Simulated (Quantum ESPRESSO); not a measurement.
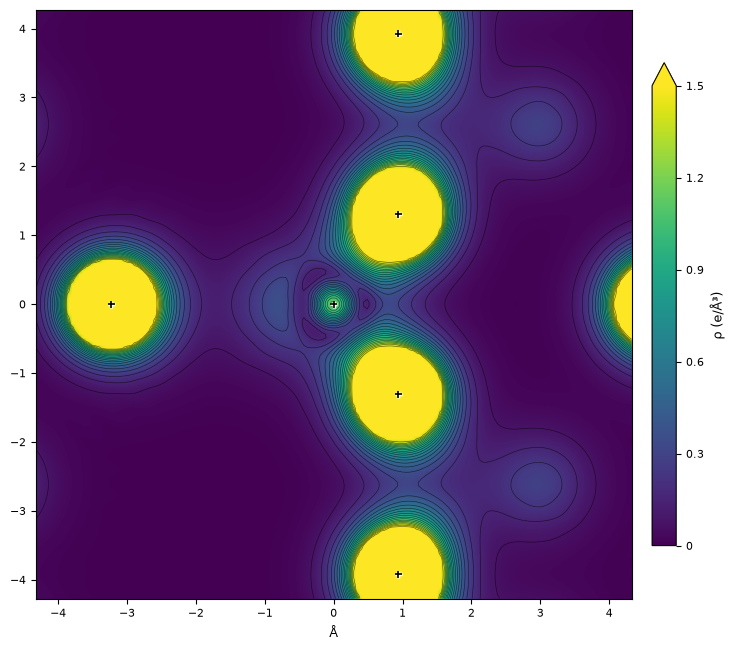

The valence pseudo-density on a plane through atoms (crosses mark nuclei in the plane).

All numbers below come from Quantum ESPRESSO 7.5, Kohn-Sham DFT of a periodic cell, PBE, SSSP 1.3 efficiency PBE.

Candidates:
A. SiO2, a = 7.95 Å, b = 7.95 Å, c = 7.85 Å, α = 90.00°, β = 90.00°, γ = 120.00°. Space group R32; a cell that goes back to a database of computed crystals (as listed there, or changed since), not necessarily the ambient phase; not relaxed (largest force 0.5 eV/Å); computed pressure about 4 GPa in this cell.
B. CdTe, a = 4.63 Å, b = 4.63 Å, c = 7.60 Å, α = 90.00°, β = 90.00°, γ = 120.00°. Space group P6₃mc; a cell that goes back to a database of computed crystals (as listed there, or changed since), not necessarily the ambient phase.
C. TiRh, a = 2.99 Å, b = 2.99 Å, c = 3.35 Å, α = 90.00°, β = 90.00°, γ = 90.00°. Space group P4/mmm.

Q: Which system is this?

A: Candidate A: SiO2 on the (010) plane of the conventional cell, which holds Si and O. Si–O (1.61 Å): ρ is about 1.2 e/Å³ halfway.

Cost: 3 timed runs behind this (PBE single point; inputs of 2 to 9 atoms) needed 51 s to 2.3 min of wall time each, on one thread of Arm Neoverse V1 or Arm Neoverse V2. The hosts were shared with other jobs.
